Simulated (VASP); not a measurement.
**LaCoO3: geometry relaxation (part 1 of 3)**

The run: geometry relaxation of LaCoO3 (10 atoms in the cell). Method and program: Kohn-Sham DFT of a periodic cell, PBE, VASP PAW PBE potentials, minimal (VASP 6.6.1).

The structure derives from an entry of the Crystallography Open Database. The run did not end well.

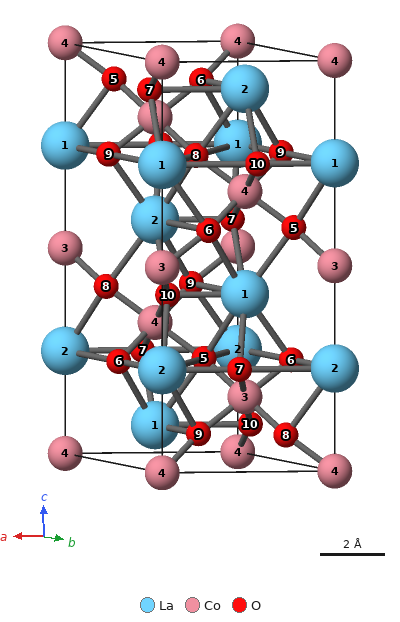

Figure 1. The starting structure (ball-and-stick view of the cell 3 times as large as that of the calculation, set on its symmetry axes, seen at an oblique angle; atoms are numbered from 1 in the order of the input).

### Outcome

- outcome: stopped at the time limit
- space group (tolerance 0.01 Å): R-3c (167)
- hardware: 1 thread of AMD EPYC (Zen 3), 64 GiB of memory available, shared host

The run was cut off by its time limit, so the output is incomplete.

### INCAR
```
PREC = Accurate
ENCUT = 580
EDIFF = 1E-7
ISMEAR = -1
SIGMA = 0.05
LREAL = False
LASPH = True
NELM = 150
ALGO = Normal
ISIF = 3
LWAVE = False
LCHARG = False
ISPIN = 2
MAGMOM = 0 0 2 2 0 0 0 0 0 0
LORBIT = 11
LMAXMIX = 6
GGA = PE
IBRION = 2
NSW = 60
EDIFFG = -0.02
```

### KPOINTS
```
Automatic mesh
0
Gamma
  6 6 6
```

### POSCAR
```
LaCoO3
1.0
    2.7106652673      1.5650033217      4.3284811391
   -2.7106652673      1.5650033217      4.3284811391
    0.0000000000     -3.1300066435      4.3284811391
La Co O
2 2 6
Direct
    0.7500000000      0.7500000000      0.7500000000
    0.2500000000      0.2500000000      0.2500000000
    0.5000000000      0.5000000000      0.5000000000
    0.0000000000      0.0000000000      0.0000000000
    0.6978500000      0.2500000000      0.8021500000
    0.2500000000      0.8021500000      0.6978500000
    0.8021500000      0.6978500000      0.2500000000
    0.3021500000      0.7500000000      0.1978500000
    0.7500000000      0.1978500000      0.3021500000
    0.1978500000      0.3021500000      0.7500000000
```

Run as:
```bash
cat potpaw_PBE.64/La/POTCAR potpaw_PBE.64/Co/POTCAR potpaw_PBE.64/O/POTCAR > POTCAR
mpirun -np 1 vasp_std > vasp.out
```

### OSZICAR
```
N       E                     dE             d eps       ncg     rms          rms(c)
DAV:   1     0.979045787760E+03    0.97905E+03   -0.33013E+04  6604   0.281E+03
DAV:   2     0.230391956282E+03   -0.74865E+03   -0.69220E+03  6592   0.518E+02
DAV:   3    -0.317714059972E+02   -0.26216E+03   -0.25419E+03  8168   0.268E+02
DAV:   4    -0.860983833435E+02   -0.54327E+02   -0.52935E+02 10522   0.112E+02
DAV:   5    -0.924773269508E+02   -0.63789E+01   -0.60442E+01 11256   0.382E+01    0.398E+01
DAV:   6    -0.109408478085E+03   -0.16931E+02   -0.61693E+02  9322   0.185E+02    0.956E+01
DAV:   7    -0.745622671606E+02    0.34846E+02   -0.14822E+02  9400   0.148E+02    0.144E+01
DAV:   8    -0.758690545797E+02   -0.13068E+01   -0.32620E+01 11027   0.487E+01    0.775E+00
DAV:   9    -0.759205907858E+02   -0.51536E-01   -0.39138E+00 11056   0.153E+01    0.323E+00
DAV:  10    -0.759995348183E+02   -0.78944E-01   -0.12441E+00 11536   0.704E+00    0.215E+00
DAV:  11    -0.759726177791E+02    0.26917E-01   -0.14761E-01 11416   0.298E+00    0.145E+00
DAV:  12    -0.759675198015E+02    0.50980E-02   -0.19917E-01 11520   0.302E+00    0.626E-01
DAV:  13    -0.759666232246E+02    0.89658E-03   -0.11471E-02  9201   0.761E-01    0.456E-01
DAV:  14    -0.759670222209E+02   -0.39900E-03   -0.11326E-02 11440   0.729E-01    0.309E-01
DAV:  15    -0.759671989813E+02   -0.17676E-03   -0.21427E-03 10305   0.567E-01    0.175E-01
DAV:  16    -0.759672194935E+02   -0.20512E-04   -0.83421E-04 11048   0.178E-01    0.980E-02
DAV:  17    -0.759672010350E+02    0.18459E-04   -0.33429E-04 10737   0.177E-01    0.651E-02
DAV:  18    -0.759671835169E+02    0.17518E-04   -0.43683E-05 11000   0.802E-02    0.221E-02
DAV:  19    -0.759671833836E+02    0.13334E-06   -0.26955E-05 11586   0.342E-02    0.115E-02
DAV:  20    -0.759671832572E+02    0.12638E-06   -0.30407E-06 10458   0.177E-02    0.796E-03
DAV:  21    -0.759671832017E+02    0.55497E-07   -0.13791E-06  7536   0.955E-03    0.337E-03
DAV:  22    -0.759671831121E+02    0.89606E-07   -0.54551E-07  6489   0.581E-03
   1 F= -.75967183E+02 E0= -.75940258E+02  d E =-.759672E+02  mag=     1.1773
       N       E                     dE             d eps       ncg     rms          rms(c)
DAV:   1    -0.766871073480E+02   -0.71992E+00   -0.22606E+01  7316   0.366E+01    0.663E+00
DAV:   2    -0.763417990595E+02    0.34531E+00   -0.39974E+00  7674   0.325E+01    0.507E+00
DAV:   3    -0.760485597156E+02    0.29324E+00   -0.11119E+00  8798   0.183E+01    0.244E+00
DAV:   4    -0.759909098479E+02    0.57650E-01   -0.56047E-01  9932   0.680E+00    0.822E-01
DAV:   5    -0.759868049297E+02    0.41049E-02   -0.11191E-01 10056   0.215E+00    0.717E-01
DAV:   6    -0.759870953262E+02   -0.29040E-03   -0.10393E-02  9492   0.916E-01    0.545E-01
DAV:   7    -0.759880189614E+02   -0.92364E-03   -0.53932E-03 10825   0.462E-01    0.581E-01
DAV:   8    -0.759836176592E+02    0.44013E-02   -0.69354E-03  8596   0.118E+00    0.478E-01
DAV:   9    -0.759821902746E+02    0.14274E-02   -0.34083E-03 10761   0.497E-01    0.438E-01
DAV:  10    -0.759729068271E+02    0.92834E-02   -0.15579E-02  9088   0.157E+00    0.847E-01
DAV:  11    -0.759859752031E+02   -0.13068E-01   -0.41961E-02  7667   0.286E+00    0.503E-01
DAV:  12    -0.759965905634E+02   -0.10615E-01   -0.27387E-02 10340   0.186E+00    0.785E-01
DAV:  13    -0.760095787205E+02   -0.12988E-01   -0.32853E-02 10427   0.211E+00    0.688E-01
DAV:  14    -0.760111946892E+02   -0.16160E-02   -0.77595E-03  9336   0.508E-01    0.719E-01
DAV:  15    -0.760113655476E+02   -0.17086E-03   -0.65039E-04  9423   0.179E-01    0.706E-01
DAV:  16    -0.760117917688E+02   -0.42622E-03   -0.16312E-02  8895   0.174E+00    0.601E-01
```

### Parts of OUTCAR
```
PREC = Accurate
   ENCUT = 580
   EDIFF = 1E-7
   ISMEAR = -1
   LREAL = False
   LASPH = True
   NELM = 150
   ISIF = 3
   ISPIN = 2
   LORBIT = 11
   GGA = PE
   IBRION = 2
   NSW = 60
   EDIFFG = -0.02

 ion  position               nearest neighbor table
   1  0.750  0.750  0.750-   8 2.43   9 2.43  10 2.43   6 2.69   5 2.69   5 2.69   6 2.69   7 2.69
                             7 2.69   4 3.25   3 3.25   4 3.31   3 3.31   4 3.31   3 3.31   4 3.31
   2  0.250  0.250  0.250-   5 2.43   6 2.43   7 2.43   8 2.69   9 2.69   8 2.69   9 2.69  10 2.69
                            10 2.69   4 3.25   3 3.25   3 3.31   4 3.31   3 3.31   4 3.31   3 3.31
   3  0.500  0.500  0.500-   7 1.92  10 1.92   8 1.92   5 1.92   9 1.92   6 1.92   1 3.25   2 3.25
                             2 3.31   1 3.31   2 3.31   2 3.31   1 3.31   1 3.31
   4  0.000  0.000  0.000-   7 1.92  10 1.92   9 1.92   6 1.92   5 1.92   8 1.92   1 3.25   2 3.25
                             1 3.31   2 3.31   1 3.31   1 3.31   2 3.31   2 3.31
   5  0.698  0.250  0.802-   3 1.92   4 1.92   2 2.43   1 2.69   1 2.69
   6  0.250  0.802  0.698-   4 1.92   3 1.92   2 2.43   1 2.69   1 2.69
   7  0.802  0.698  0.250-   3 1.92   4 1.92   2 2.43   1 2.69   1 2.69
   8  0.302  0.750  0.198-   3 1.92   4 1.92   1 2.43   2 2.69   2 2.69
   9  0.750  0.198  0.302-   4 1.92   3 1.92   1 2.43   2 2.69   2 2.69
  10  0.198  0.302  0.750-   3 1.92   4 1.92   1 2.43   2 2.69   2 2.69

  LATTYP: Found a trigonal (rhomboedric) cell.
 ALAT       =     5.3416000000
 COS(alpha) =     0.4849622628

  Lattice vectors:

 A1 = (   2.7106652673,   1.5650033217,   4.3284811391)
 A2 = (  -2.7106652673,   1.5650033217,   4.3284811391)
 A3 = (   0.0000000000,  -3.1300066435,   4.3284811391)

Analysis of symmetry for initial positions (statically):
=====================================================================
 Subroutine PRICEL returns:
 Original cell was already a primitive cell.

 Routine SETGRP: Setting up the symmetry group for a
 trigonal (rhombohedral) supercell.

 Subroutine GETGRP returns: Found 12 space group operations
 (whereof  6 operations were pure point group operations)
 out of a pool of 12 trial point group operations.

The static configuration has the point symmetry S_6 .
 The point group associated with its full space group is D_3d.

Analysis of symmetry for dynamics (positions and initial velocities):
=====================================================================
 Subroutine PRICEL returns:
 Original cell was already a primitive cell.

 Routine SETGRP: Setting up the symmetry group for a
 trigonal (rhombohedral) supercell.

 Subroutine GETGRP returns: Found 12 space group operations
 (whereof  6 operations were pure point group operations)
 out of a pool of 12 trial point group operations.

The dynamic configuration has the point symmetry S_6 .
 The point group associated with its full space group is D_3d.

Analysis of structural, dynamic, and magnetic symmetry:
=====================================================================
 Subroutine PRICEL returns:
 Original cell was already a primitive cell.

 Routine SETGRP: Setting up the symmetry group for a
 trigonal (rhombohedral) supercell.

 Subroutine GETGRP returns: Found 12 space group operations
 (whereof  6 operations were pure point group operations)
 out of a pool of 12 trial point group operations.

The overall configuration has the point symmetry S_6 .
 The point group associated with its full space group is D_3d.

 Subroutine INISYM returns: Found 12 space group operations
 (whereof  6 operations are pure point group operations),
 and found     1 'primitive' translations

----------------------------------------------------------------------------------------

                                     Primitive cell

  volume of cell :     110.1737

  direct lattice vectors                    reciprocal lattice vectors
     2.710665267  1.565003322  4.328481139     0.184456563  0.106496047  0.077009307
    -2.710665267  1.565003322  4.328481139    -0.184456563  0.106496047  0.077009307
     0.000000000 -3.130006643  4.328481139     0.000000000 -0.212992093  0.077009307

  length of vectors
     5.341600000  5.341600000  5.341600000     0.226486346  0.226486346  0.226486346

  position of ions in fractional coordinates (direct lattice)
     0.750000000  0.750000000  0.750000000
     0.250000000  0.250000000  0.250000000
     0.500000000  0.500000000  0.500000000
     0.000000000  0.000000000  0.000000000
     0.697850000  0.250000000  0.802150000
     0.250000000  0.802150000  0.697850000
     0.802150000  0.697850000  0.250000000
     0.302150000  0.750000000  0.197850000
     0.750000000  0.197850000  0.302150000
     0.197850000  0.302150000  0.750000000

  ion indices of the primitive-cell ions
   primitive index   ion index
                 1           1
                 2           2
                 3           3
                 4           4
                 5           5
                 6           6
                 7           7
                 8           8
                 9           9
                10          10

----------------------------------------------------------------------------------------

 KPOINTS: Automatic mesh

Automatic generation of k-mesh.
 Grid dimensions read from file:
 generate k-points for:    6    6    6

 Generating k-lattice:

  Cartesian coordinates                     Fractional coordinates (reciprocal lattice)
     0.030742761  0.017749341  0.012834885     0.166666667  0.000000000  0.000000000
    -0.030742761  0.017749341  0.012834885     0.000000000  0.166666667  0.000000000
     0.000000000 -0.035498682  0.012834885     0.000000000  0.000000000  0.166666667

  Length of vectors
     0.037747724  0.037747724  0.037747724

  Shift w.r.t. Gamma in fractional coordinates (k-lattice)
     0.000000000  0.000000000  0.000000000

 Subroutine IBZKPT returns following result:
 ===========================================

 Found     32 irreducible k-points:

 Following reciprocal coordinates:
            Coordinates               Weight
  0.000000  0.000000  0.000000      1.000000
  0.166667  0.000000  0.000000      6.000000
  0.333333 -0.000000  0.000000      6.000000
  0.500000 -0.000000  0.000000      3.000000
  0.166667  0.166667  0.000000      6.000000
  0.333333  0.166667  0.000000     12.000000
  0.500000  0.166667  0.000000     12.000000
 -0.333333  0.166667  0.000000     12.000000
 -0.166667  0.166667  0.000000      6.000000
  0.333333  0.333333  0.000000      6.000000
  0.500000  0.333333  0.000000     12.000000
 -0.333333  0.333333  0.000000      6.000000
  0.500000  0.500000  0.000000      3.000000
  0.166667  0.166667  0.166667      2.000000
  0.333333  0.166667  0.166667      6.000000
  0.500000  0.166667  0.166667      6.000000
 -0.333333  0.166667  0.166667      6.000000
 -0.166667  0.166667  0.166667      6.000000
  0.333333  0.333333  0.166667      6.000000
  0.500000  0.333333  0.166667     12.000000
 -0.333333  0.333333  0.166667     12.000000
 -0.166667  0.333333  0.166667     12.000000
  0.500000  0.500000  0.166667      6.000000
 -0.333333  0.500000  0.166667     12.000000
 [... further k-points ...]
   k-points           NKPTS =     32   k-points in BZ     NKDIM =     32   number of bands    NBANDS=     47
   number of dos      NEDOS =    301   number of ions     NIONS =     10
   total plane-waves  NPLWV =  74088
   dimension x,y,z NGX =    42 NGY =   42 NGZ =   42
   dimension x,y,z NGXF=    84 NGYF=   84 NGZF=   84
   ions per type =               2   2   6
   NGX,Y,Z   is equivalent  to a cutoff of  13.07, 13.07, 13.07 a.u.
   NGXF,Y,Z  is equivalent  to a cutoff of  26.14, 26.14, 26.14 a.u.
 SYSTEM =  unknown system
   PREC   = accura    normal or accurate (medium, high low for compatibility)
   ISTART =      0    job   : 0-new  1-cont  2-samecut
   ICHARG =      2    charge: 1-file 2-atom 10-const
   ISPIN  =      2    spin polarized calculation?
   LNONCOLLINEAR =      F non collinear calculations
   LSORBIT =      F    spin-orbit coupling
   LASPH  =      T    aspherical Exc in radial PAW
   ENCUT  =  580.0 eV  42.63 Ry    6.53 a.u.  10.49 10.49 10.49*2*pi/ulx,y,z
   NELM   =    150;   NELMIN=  2; NELMDL= -5     # of ELM steps
   EDIFF  = 0.1E-06   stopping-criterion for ELM
   LREAL  =      F    real-space projection
   EDIFFG = -.2E-01   stopping-criterion for IOM
   NSW    =     60    number of steps for IOM
   IBRION =      2    ionic relax: 0-MD 1-quasi-New 2-CG
   NFREE  =      1    steps in history (QN), initial steepest desc. (CG)
   ISIF   =      3    stress and relaxation
   ISYM   =      2    0-nonsym 1-usesym 2-fastsym
   POTIM  = 0.5000    time-step for ionic-motion
   TEBEG  =    0.0;   TEEND  =   0.0 temperature during run
   PSTRESS=    0.0 pullay stress
   NELECT =      76.0000    total number of electrons
   NUPDOWN=      -1.0000    fix difference up-down
   EMIN   =  10.00;   EMAX   =-10.00  energy-range for DOS
   EFERMI =   0.00;   METHOD = LEGACY
   ISMEAR =    -1;   SIGMA  =   0.05  broadening in eV -4-tet -1-fermi 0-gaus
   EFERMI_NEDOS =   21; number of points for ismear=-14 and -15
   IALGO  =     38    algorithm
   IMIX   =      4    mixing-type and parameters
     AMIX     =   0.40;   BMIX     =  1.00
     AMIX_MAG =   1.60;   BMIX_MAG =  1.00
  volume/ion in A,a.u.               =      11.02        74.35
  Fermi-wavevector in a.u.,A,eV,Ry     =   1.446505  2.733499 28.468528  2.092378
  Thomas-Fermi vector in A             =   2.564566
   LORBIT       =     11    0 simple, 1 ext, 2 COOP (PROOUT), +10 PAW based schemes
   GGA     = PE    functional components
   LHFCALC =     F    Hartree Fock is set to
   AEXX    =    0.0000 exact exchange contribution
   IVDW    =     0    specifies the selected vdW correction
   LEPSILON=     F    determine dielectric tensor
   LRPA    =     F    only Hartree local field effects (RPA)
 conjugate gradient relaxation of ions
 spin polarized calculation
  energy-cutoff  :      580.00
  volume of cell :      110.17
 maximum number of plane-waves:      3530
 NGX is ok and might be reduce to    42
   NGX = 21   NGY = 21   NGZ = 21

--------------------------------------- Ionic step        1  -------------------------------------------

 number of electron      76.0000001 magnetization       1.1772707

 Free energy of the ion-electron system (eV)
  ---------------------------------------------------
  ext. energy  EPLUGINS =         0.00000000
  ---------------------------------------------------
  free energy    TOTEN  =       -75.96718311 eV

  energy without entropy =      -75.91333205  energy(sigma->0) =      -75.94025758

 E-fermi :   8.8623     XC(G=0): -12.0714     alpha+bet :-17.8809

 val. band max:        8.8615020559   @ k =  -0.1667   0.3333   0.1667
 cond. band min:       8.8657222026   @ k =  -0.1667   0.1667   0.0000
 fundamental gap:      0.0042201467
 Fermi energy:         8.8623109980

 spin component 1

 k-point     1 :       0.0000    0.0000    0.0000
  band No.  band energies     occupation
      1     -22.4466      1.00000
      2     -22.1982      1.00000
      3     -10.2068      1.00000
      4      -9.3280      1.00000
      5      -9.3280      1.00000
      6      -9.2137      1.00000
      7      -9.2137      1.00000
      8      -9.0484      1.00000
      9      -6.6472      1.00000
     10      -6.2613      1.00000
     11      -6.2613      1.00000
     12      -6.0201      1.00000
     13      -5.8691      1.00000
     14      -5.8691      1.00000
     15       1.4686      1.00000
     16       3.2057      1.00000
     17       3.2057      1.00000
     18       4.0051      1.00000
     19       4.0051      1.00000
     20       4.2162      1.00000
     21       4.3008      1.00000
     22       4.3008      1.00000
     23       4.3861      1.00000
     24       5.8328      1.00000
     25       6.0916      1.00000
     26       6.0916      1.00000
     27       6.4644      1.00000
     28       6.5778      1.00000
     29       6.5778      1.00000
     30       7.0009      1.00000
     31       7.0009      1.00000
     32       7.2058      1.00000
     33       7.2068      1.00000
     34       7.2068      1.00000
     35       7.4079      1.00000
     36       8.1539      1.00000
     37       8.1539      1.00000
     38       8.7015      0.96147
     39       8.8110      0.73617
     40       8.8110      0.73617
     41      11.8064      0.00000
     42      11.8064      0.00000
     43      11.9551      0.00000
     44      11.9551      0.00000
     45      12.5422      0.00000
     46      12.5422      0.00000
     47      12.5828      0.00000

 k-point     2 :       0.1667    0.0000    0.0000
  band No.  band energies     occupation
      1     -22.4278      1.00000
      2     -22.2127      1.00000
      3     -10.2930      1.00000
      4      -9.5987      1.00000
      5      -9.3609      1.00000
      6      -9.2495      1.00000
      7      -9.1569      1.00000
      8      -9.0231      1.00000
      9      -6.5308      1.00000
     10      -6.2857      1.00000
     11      -6.0145      1.00000
     12      -5.8829      1.00000
     13      -5.8079      1.00000
     14      -5.7072      1.00000
     15       1.6668      1.00000
     16       3.2615      1.00000
     17       3.2624      1.00000
     18       3.6586      1.00000
     19       3.9252      1.00000
     20       4.0688      1.00000
     21       4.1297      1.00000
     22       4.2881      1.00000
     23       4.3612      1.00000
     24       5.3632      1.00000
     25       5.5026      1.00000
     26       6.1206      1.00000
     27       6.3473      1.00000
     28       6.5441      1.00000
     29       6.5838      1.00000
     30       6.7982      1.00000
     31       7.0068      1.00000
     32       7.0892      1.00000
     33       7.3226      1.00000
     34       7.3325      1.00000
     35       7.4216      1.00000
     36       8.4681      0.99962
     37       8.5316      0.99866
     38       8.6005      0.99471
     39       8.7633      0.87868
     40       8.7918      0.80382
     41      11.5472      0.00000
     42      11.5495      0.00000
     43      12.1147      0.00000
     44      12.1180      0.00000
     45      12.5283      0.00000
     46      12.5366      0.00000
     47      12.5714      0.00000
```
